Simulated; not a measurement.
**SiC: geometry relaxation (part 2 of 2)**

Continued. System: SiC (slab, 8 atoms in the cell). Method: DFT PBEsol, scalar-relativistic, plane waves, PAW, no spin polarisation; cutoff 420 eV, 9×9×1 k-mesh, Gaussian smearing of 0.05 eV. The structure derives from an entry of the Crystallography Open Database. The input holds or restrains some coordinates. It belongs to a series of runs on one base structure; here: clean slab, lower half held.

Geometry of the input (Å; fractional positions):
```
3.0806  0.0000  0.0000
0.0000  3.0806  0.0000
0.0000  0.0000  24.6241
C  0.0000  0.5000  0.3452
Si 0.5000  0.5000  0.3894
C  0.5000  0.0000  0.4337
Si 0.0000  0.0000  0.4779
C  0.0000  0.5000  0.5221
Si 0.5000  0.5000  0.5663
C  0.5000  0.0000  0.6106
Si 0.0000  0.0000  0.6548
```

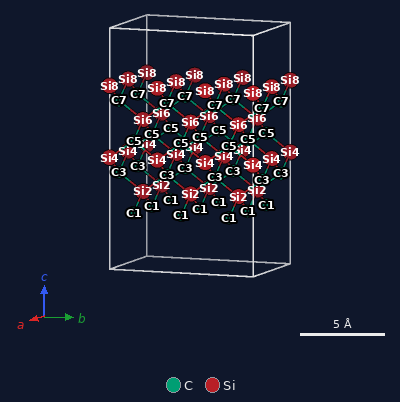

Figure 1. The geometry at step 1 of the log (ball-and-stick view of the 2 × 3 repeat of the cell, with the vacuum cut short, seen slightly off an axis; atoms are numbered from 1 in the order of the input).

## The program's output, continued
```
relax step   2: F+E_penalty+E_count = -3468.42773517 eV  Δ(F+E_penalty+E_count) = -2.524e-3 eV  max|allowed force component| = 1.621e-1 eV/Å  Δτ_max = 0.0101 Å  (6 SCF iters, dr2 threshold 6.13e-6 eV, accepted)
SCF iter   1: F=—  HF=-3468.428606 eV  |F-HF|=—  |Δ(HF+E_count)|=         —  Δρ=3.39e-4  dr2=7.16e-4  ethr=9.60e-6  p=0.086 e·Å  D=6.64e-2 V/Å  ΔV_dip=-1.64 eV  dr2_dipole=9.51e-8  V_vac-E_F(+/−)=5.69/7.33 eV  ⟨swp⟩=2.0  Hψ=1463  notcnv=0  defer=59
efield: sawtooth ramp at fractional position 0.9800 (handed on by an earlier solve), width 0.0400; the density the first Hamiltonian is built on has a dipole p = 0.086 e·Å; the dipole correction subtracts the counter field D = 6.64e-2 V/Å, which shifts the + side's vacuum level by -1.64 eV against the − side's; the planar-averaged density in the ramp window peaks in size at 1.4e-7 e/Å³
preconditioner: auto → LDOS  [metal: Δε(μ)=0.011 eV  Ē_g=10.323 eV  σ=0.050 eV  W_gap=0.13  n_scr=14 (ndim 8)  ℏωp=13.7 eV  f_vac=0.540  D(μ)=2.81/eV (n_scr^D=10)  β→1.0]
SCF iter   2: F=—  HF=-3468.428747 eV  |F-HF|=—  |Δ(HF+E_count)|=   1.41e-4  Δρ=3.30e-4  dr2=1.58e-3  ethr=2.24e-6  p=0.088 e·Å  D=6.82e-2 V/Å  ΔV_dip=-1.68 eV  dr2_dipole=3.11e-4  V_vac-E_F(+/−)=5.65/7.32 eV  ⟨swp⟩=3.0  Hψ=1430  notcnv=0  defer=61
SCF iter   3: F=—  HF=-3468.428439 eV  |F-HF|=—  |Δ(HF+E_count)|=   3.08e-4  Δρ=7.36e-5  dr2=5.37e-5  ethr=2.24e-6  p=0.086 e·Å  D=6.65e-2 V/Å  ΔV_dip=-1.64 eV  dr2_dipole=4.23e-6  V_vac-E_F(+/−)=5.69/7.32 eV  ⟨swp⟩=2.0  Hψ=818  notcnv=0  defer=61
SCF iter   4: F=—  HF=-3468.428432 eV  |F-HF|=—  |Δ(HF+E_count)|=   7.17e-6  Δρ=3.68e-5  dr2=1.08e-5  ethr=1.68e-7  p=0.086 e·Å  D=6.69e-2 V/Å  ΔV_dip=-1.65 eV  dr2_dipole=4.50e-6  V_vac-E_F(+/−)=5.68/7.32 eV  ⟨swp⟩=2.6  Hψ=932  notcnv=0  defer=61
SCF iter   5: F=—  HF=-3468.428431 eV  |F-HF|=—  |Δ(HF+E_count)|=   1.02e-6  Δρ=1.52e-5  dr2=2.80e-6  ethr=3.38e-8  p=0.086 e·Å  D=6.68e-2 V/Å  ΔV_dip=-1.65 eV  dr2_dipole=1.31e-6  V_vac-E_F(+/−)=5.68/7.32 eV  ⟨swp⟩=2.7  Hψ=815  notcnv=0  defer=61
SCF iter   6: F=-3468.428431 eV  HF=-3468.428431 eV  |F-HF|=2.49e-7  |Δ(HF+E_count)|=   1.15e-7  Δρ=8.15e-6  dr2=4.71e-7  ethr=5.13e-9  p=0.086 e·Å  D=6.68e-2 V/Å  ΔV_dip=-1.64 eV  dr2_dipole=8.25e-8  V_vac-E_F(+/−)=5.68/7.32 eV  ⟨swp⟩=19.5  Hψ=5812  notcnv=0
SCF 3 converged in 6 iterations: F = -3468.428431 eV  dr2 = 4.71e-7
relax step   3: F+E_penalty+E_count = -3468.42843064 eV  Δ(F+E_penalty+E_count) = -6.955e-4 eV  max|allowed force component| = 5.682e-3 eV/Å  Δτ_max = 0.0054 Å  (6 SCF iters, dr2 threshold 1.64e-6 eV, accepted)
iter 1 solved again at ethr=1.48e-9 eV; its pass at ethr=3.10e-3 eV (dr2=4.74e-7 eV) is discarded
SCF iter   1: F=—  HF=-3468.428451 eV  |F-HF|=—  |Δ(HF+E_count)|=         —  Δρ=8.18e-6  dr2=4.75e-7  ethr=1.48e-9  p=0.086 e·Å  D=6.68e-2 V/Å  ΔV_dip=-1.64 eV  dr2_dipole=8.44e-8  V_vac-E_F(+/−)=5.68/7.32 eV  ⟨swp⟩=1.0  Hψ=1800  notcnv=0
efield: sawtooth ramp at fractional position 0.9800 (handed on by an earlier solve), width 0.0400; the density the first Hamiltonian is built on has a dipole p = 0.086 e·Å; the dipole correction subtracts the counter field D = 6.68e-2 V/Å, which shifts the + side's vacuum level by -1.64 eV against the − side's; the planar-averaged density in the ramp window peaks in size at 1.3e-7 e/Å³
preconditioner: auto → LDOS  [metal: Δε(μ)=0.011 eV  Ē_g=10.322 eV  σ=0.050 eV  W_gap=0.12  n_scr=14 (ndim 8)  ℏωp=13.7 eV  f_vac=0.540  D(μ)=2.82/eV (n_scr^D=10)  β→1.0]
SCF iter   2: F=—  HF=-3468.428431 eV  |F-HF|=—  |Δ(HF+E_count)|=   2.00e-5  Δρ=7.39e-6  dr2=4.31e-7  ethr=1.48e-9  p=0.086 e·Å  D=6.67e-2 V/Å  ΔV_dip=-1.64 eV  dr2_dipole=3.81e-11  V_vac-E_F(+/−)=5.68/7.32 eV  ⟨swp⟩=2.0  Hψ=803  notcnv=0
SCF iter   3: F=—  HF=-3468.428431 eV  |F-HF|=—  |Δ(HF+E_count)|=   2.77e-8  Δρ=4.65e-6  dr2=1.89e-7  ethr=1.35e-9  p=0.086 e·Å  D=6.67e-2 V/Å  ΔV_dip=-1.64 eV  dr2_dipole=6.17e-8  V_vac-E_F(+/−)=5.68/7.32 eV  ⟨swp⟩=2.3  Hψ=778  notcnv=0
SCF iter   4: F=-3468.428431 eV  HF=-3468.428431 eV  |F-HF|=1.17e-9  |Δ(HF+E_count)|=   3.02e-8  Δρ=3.30e-6  dr2=7.10e-8  ethr=3.13e-10  p=0.086 e·Å  D=6.67e-2 V/Å  ΔV_dip=-1.64 eV  dr2_dipole=4.31e-9  V_vac-E_F(+/−)=5.68/7.32 eV  ⟨swp⟩=11.4  Hψ=4807  notcnv=0
SCF 4 converged in 4 iterations: F = -3468.428431 eV  dr2 = 7.10e-8
relax step   4: F+E_penalty+E_count = -3468.42843102 eV  Δ(F+E_penalty+E_count) = -3.784e-7 eV  max|allowed force component| = 5.490e-3 eV/Å  Δτ_max = 0.0000 Å  (4 SCF iters, accepted)
WARN: The output density's exchange-correlation potential varies sharply where the density is thin. Do not read a vacuum level from v_tot or v_xc, or from such a field of the output density. On a cell that repeats whose density bears no net charge and no dipole along the vacuum's axis use v_es (v_loc + v_h of the components); under efield.dipole_correction with no amplitude use v_es + v_field, which holds any external_charges[].barrier, or the levels of the report's work_function block, which leave it out; under a non-zero efield.amplitude the vacuum is tilted and has no level; on a cell that repeats and bears such a dipole with no correction it is tilted too, and efield.dipole_correction with no amplitude gives each side of its ramp a level where efield: is served; in a cell that repeats whose density bears a net charge (total_charge, or a fill off its count) it is curved and has none; of a slab under crystal.periodic whose density bears no net charge use v_es, which has a level on each side, short of where the two are joined; of another it falls or rises all the way out and has none; of a slab beside external_charges read slab_vacuum_level instead, which it has where they leave it neutral. The grid or the basis barely resolves most such structure, and the values can differ between equally converged runs; as a rule a tighter scf.convergence.dr2_threshold does not remove it. Where the density itself ripples (under the LDA too) a higher basis.ecutwfc lessens it. The files hold the spikes' plane waves up to the density's cutoff. Files: v_tot_of_output_density and the like, and their columns of v_z.tsv (output.write_potential); v_xc_of_output_density and the like, and their columns of v_comp_z.tsv (output.write_potential_components). Measured: with its Gaussian average of σ = 0.25 Å subtracted twice, the exchange-correlation potential is over 0.1 eV at 7 of the grid points where the equally averaged density (valence and model cores) is under 1e-3 e/Å³, and 0.160 eV at the most among them, at an averaged density of 4.8e-8 e/Å³. The input density's (outcome.potential() and, of a run that writes arrays, v_tot and v_xc) is over 0.1 eV, so measured, at 137 points of its own thin density, 0.161 eV at the most. See output.write_potential in the manual, Limitations
SCF converged after 4 iterations
Free energy (F): -3468.428431 eV
Harris-Foulkes:  -3468.428431 eV  (|F-HF|=1.17e-9)
Internal energy: -3468.424908 eV  (E = F + TS)
E sigma→0 (E₀):  -3468.426670 eV
Entropy (-TS):   -0.003523 eV (-0.440 meV/atom)
Fermi energy:    -0.663679 eV
Dipole field:    D = 0.066649 V/Å  (p = 0.086074 e·Å, saw-weighted, corrected)
Work function:   Φ+ = 5.6800 eV   Φ− = 7.3212 eV
Levels:          The Fermi level and band energies are counted from a zero that moves with the ramp; work functions are not
--- Per-component energies (eV) ---
  E_band       = -208.882573
  E_kinetic    = 522.558911
  E_local      = -16948.993630  (includes V_loc(G=0)·N_el)
  E_nonlocal   = 208.858351
  E_hartree    = 8234.985226
  E_xc         = -410.655373
  E_vxc        = -426.161586  (∫ρ·V_xc dr)
  E_paw        = -2375.572736  (= ΣΔE_a)
  E_vpaw       = -35.098278  (= ΣTr[D̂ρ^β])
  E_aug_tail   = 0.000050  (compensation charges beyond the density's cutoff)
  E_efield     = 0.002868  (sawtooth field / dipole correction)
  E_vefield    = 0.001069  (∫n·V_field dr)
  E_ewald      = 7300.180779
  E_core_change = 0.210645  (= ΣΔE_core)
  E_smearing   = -0.003523  (= −TS)
  E_closure    = -0.000000  (closes the sum)
  Σ components = -3468.428431   (vs F -3468.428431, Δ=0.00e0)
--- Forces (eV/Å), atoms counted from 1 ---
  atom   1  C      0.00000000     0.00000000     1.99994205
  atom   2  Si     0.00000000     0.00000000    -2.02869907
  atom   3  C      0.00000000     0.00000000     0.33124839
  atom   4  Si     0.00000000     0.00000000    -0.29913820
  atom   5  C      0.00000000     0.00000000    -0.00548964
  atom   6  Si     0.00000000     0.00000000     0.00440432
  atom   7  C      0.00000000     0.00000000    -0.00456988
  atom   8  Si     0.00000000     0.00000000     0.00229196
  max |Σ_I F_I| component: 1.01e-5 eV/Å
--- Band table (eV; the first three rows and the last of 25) ---
  k-point 0: bands = ["-16.2256", "-15.0969", "-13.4345", "-11.2132", "-8.3070", "-5.8412", "-4.0945", "-4.0868", "-3.4251", "-3.2170", "-3.1810", "-2.0940", "-1.9600", "-1.4721", "-0.9182", "-0.8391", "0.8403", "1.0778", "2.3122", "3.5110", "3.7680", "4.5286", "5.1845", "5.3761"]
  k-point 1: bands = ["-16.0670", "-14.9482", "-13.3103", "-11.1622", "-8.1976", "-6.0970", "-4.7294", "-4.4065", "-3.9799", "-3.1240", "-3.0791", "-2.7052", "-2.0458", "-1.2475", "-0.9164", "-0.8614", "0.7444", "1.3413", "2.5699", "3.8979", "4.3533", "4.7251", "4.9164", "5.4901"]
  k-point 2: bands = ["-15.5974", "-14.5144", "-12.9728", "-11.1003", "-7.9640", "-7.2092", "-6.0056", "-5.2727", "-4.0910", "-3.6501", "-2.9542", "-2.8678", "-1.9400", "-1.3803", "-0.9337", "-0.8601", "0.1380", "1.6998", "2.5065", "4.0626", "4.6604", "5.5641", "5.9984", "6.2636"]
  k-point 24: bands = ["-11.8539", "-11.5349", "-11.4322", "-9.6933", "-8.6658", "-8.3382", "-7.6814", "-7.5244", "-5.9714", "-5.6155", "-4.9698", "-4.8004", "-4.6805", "-4.0407", "-1.8476", "-1.3393", "-1.1316", "-0.4108", "1.5603", "2.4981", "3.8791", "4.2442", "4.8323", "5.3133"]
--- Relaxed structure (4 steps of the walk, 4 accepted, 0 SCFs on fresh bases) ---
  F+E_penalty+E_count = -3468.42843102 eV   max|allowed force component| = 5.490e-3 eV/Å
  atoms:
    - { symbol: C, position: [0.0, 0.5, 0.3451896319] }
    - { symbol: Si, position: [0.5, 0.5, 0.3894211656] }
    - { symbol: C, position: [0.5, 0.0, 0.43365269939999995] }
    - { symbol: Si, position: [0.0, 0.0, 0.47788423309999994] }
    - { symbol: C, position: [0.0, 0.5, 0.5223241377569973] }
    - { symbol: Si, position: [0.5, 0.5, 0.5663942704516721] }
    - { symbol: C, position: [0.5, 0.0, 0.6104065007144751] }
    - { symbol: Si, position: [0.0, 0.0, 0.6554384418533441] }
```

## Trajectory as extended XYZ (Å, eV, eV/Å), 4 frames, from step=1 to step=4
```
8
Lattice="3.0806 0.0000 0.0000 0.0000 3.0806 0.0000 0.0000 0.0000 24.6241" Properties=species:S:1:pos:R:3:forces:R:3 step=1 energy=-3468.42521
C     0.0000    1.5403    8.5000    0.0000   0.0000   2.0014
Si    1.5403    1.5403    9.5892    0.0000   0.0000  -2.0326
C     1.5403    0.0000   10.6783    0.0000   0.0000   0.3370
Si    0.0000    0.0000   11.7675    0.0000   0.0000  -0.3859
C     0.0000    1.5403   12.8567    0.0000   0.0000   0.1402
Si    1.5403    1.5403   13.9458    0.0000   0.0000  -0.0330
C     1.5403    0.0000   15.0350    0.0000   0.0000  -0.3132
Si    0.0000    0.0000   16.1241    0.0000   0.0000   0.2857
8
Lattice="3.0806 0.0000 0.0000 0.0000 3.0806 0.0000 0.0000 0.0000 24.6241" Properties=species:S:1:pos:R:3:forces:R:3 step=2 energy=-3468.42774
C     0.0000    1.5403    8.5000    0.0000   0.0000   2.0006
Si    1.5403    1.5403    9.5892    0.0000   0.0000  -2.0311
C     1.5403    0.0000   10.6783    0.0000   0.0000   0.3351
Si    0.0000    0.0000   11.7675    0.0000   0.0000  -0.3370
C     0.0000    1.5403   12.8596    0.0000   0.0000   0.0576
Si    1.5403    1.5403   13.9464    0.0000   0.0000   0.0128
C     1.5403    0.0000   15.0343    0.0000   0.0000  -0.1621
Si    0.0000    0.0000   16.1342    0.0000   0.0000   0.1241
8
Lattice="3.0806 0.0000 0.0000 0.0000 3.0806 0.0000 0.0000 0.0000 24.6241" Properties=species:S:1:pos:R:3:forces:R:3 step=3 energy=-3468.42843
C     0.0000    1.5403    8.5000    0.0000   0.0000   2.0000
Si    1.5403    1.5403    9.5892    0.0000   0.0000  -2.0286
C     1.5403    0.0000   10.6783    0.0000   0.0000   0.3312
Si    0.0000    0.0000   11.7675    0.0000   0.0000  -0.2992
C     0.0000    1.5403   12.8618    0.0000   0.0000  -0.0057
Si    1.5403    1.5403   13.9470    0.0000   0.0000   0.0044
C     1.5403    0.0000   15.0307    0.0000   0.0000  -0.0044
Si    0.0000    0.0000   16.1396    0.0000   0.0000   0.0023
8
Lattice="3.0806 0.0000 0.0000 0.0000 3.0806 0.0000 0.0000 0.0000 24.6241" Properties=species:S:1:pos:R:3:forces:R:3 step=4 energy=-3468.42843
C     0.0000    1.5403    8.5000    0.0000   0.0000   1.9999
Si    1.5403    1.5403    9.5892    0.0000   0.0000  -2.0287
C     1.5403    0.0000   10.6783    0.0000   0.0000   0.3312
Si    0.0000    0.0000   11.7675    0.0000   0.0000  -0.2991
C     0.0000    1.5403   12.8618    0.0000   0.0000  -0.0055
Si    1.5403    1.5403   13.9470    0.0000   0.0000   0.0044
C     1.5403    0.0000   15.0307    0.0000   0.0000  -0.0046
Si    0.0000    0.0000   16.1396    0.0000   0.0000   0.0023
```

## Key numbers

- outcome: converged under the restraints of the input
- electrons treated: 32
- free energy: −3468.4284 eV
- work function, top face: 5.68 eV
- work function, bottom face: 7.32 eV
- Fermi energy: −0.664 eV
- gap on the k-point mesh: none (metallic)
- final volume: 233.69 Å³
- work function (upper face): 5.68 eV
- largest force (length of the vector) at the end, held atoms and coordinates included: 2.029 eV/Å
- hardware: 2 threads of Intel Xeon (Granite Rapids), 32 GiB of memory available, shared host
- wall time: 18 s (CPU time 35 s)
- peak memory: 0.53 GiB

The program warns: the exchange-correlation potential is rough where the density is thin.
